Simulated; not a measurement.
Input

```
crystal:
  lattice:
    - [0.0, 3.059, 3.059]
    - [3.059, 0.0, 3.059]
    - [3.059, 3.059, 0.0]
  atoms:
    - { symbol: Sb, position: [0.749499, 0.741686, 0.75242] }
    - { symbol: Ga, position: [-0.002869, 0.009986, 0.001218] }
hamiltonian:
  xc: pbe
  pseudopotentials: { kind: paw }
kpoints:
  mp_grid: { grid: [8, 8, 8] }
scf:
  occupations: { method: fermi_dirac, width: 0.05 }
output:
  forces: true
  stress: true
  eigenvalues: true
  write_density: true
  write_potential: true
  elf: true
  volumetric_format: npy
```

Launched as:

```sh
dft run input.yaml --threads 1 --pin off --max-ram 2560MiB --backend cpu --events-out ev --progress --plain --runs-dir out
```

Below, planes, directions and counts refer to the conventional cell (a = 7.49 Å, b = 4.33 Å, c = 4.33 Å, α = 90.00°, β = 125.26°, γ = 90.00°).

Space group Cm (the run itself found P1); changed on purpose from its base cell (atoms moved at random by about 0.05 A); not relaxed (largest force 0.6 eV/Å); computed pressure about 2 GPa in this cell.

These are results of Kohn-Sham DFT of a periodic cell, PBE, built-in PAW, not measurements.

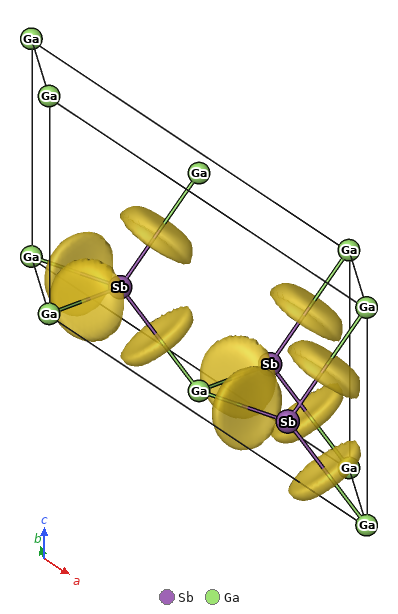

GaSb. Isosurface of the electron localisation function at 0.6 (yellow), seen at an oblique angle. Only the valence region is drawn (cores and ρ < 0.01 e/Å³ removed). Sticks mark near contacts.

Core electrons are frozen (PAW), and the valence fields are smoothed inside the atomic spheres.

Question: What do the ELF domains correspond to?

Answer: The surface consists of eight regions between bonded Ga–Sb atoms (shared pairs), counted in one cell of 4 atoms. Regions shared between cells count once.

Values along some short contacts:
Ga–Sb (2.58 Å): the ELF peaks at about 0.70 between the atoms. Ga–Sb (2.65 Å): the ELF peaks at about 0.70 between the atoms.

Run time: a run of the PBE single point behind this (2 atoms in its input) took 22 s of wall time on one thread of Intel Xeon at 2.3 GHz, with a peak memory of 0.56 GiB. The host was shared with other jobs. The program was a development build.
